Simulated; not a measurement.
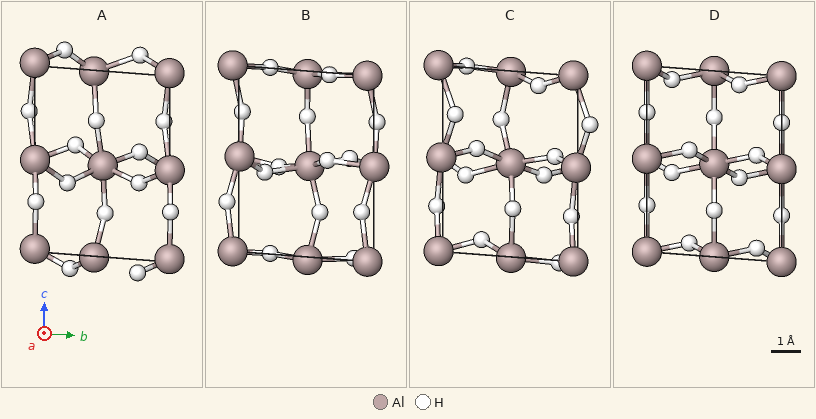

A Born-Oppenheimer molecular dynamics run of a 16-atom cell of AlH3 (set up in R-3c), 75 fs long. 4 frames in shuffled order; frame D is the first. The picture is a ball-and-stick view of the simulation cell, seen along the a axis. Atoms are followed out of the cell. Bonds to atoms that aren't drawn are left out.

Level of theory: DFT PBE, scalar-relativistic, plane waves, PAW. Settings: plane-wave cutoff 420 eV; k-point mesh 2 × 2 × 2; Fermi-Dirac smearing 0.155 eV; volume 1.06 times that of the reference cell; constant energy (NVE); velocities drawn for 1800 K; time step 0.5 fs.

Question: Put the frames in order of time.

Answer: D, C, B, A, at 0 fs, 8 fs, 36 fs, 75 fs; the root-mean-square distance from the start grows as 0.00, 0.34, 0.66, 0.98 Å. In the second half of the run the atoms are, in the root-mean-square, this far from where they began (common drift taken out): H 1.00 Å, Al 0.18 Å. The run lasts only 75 fs, too short to tell vibration from diffusion.

The run took roughly 100 core-seconds on a shared host.
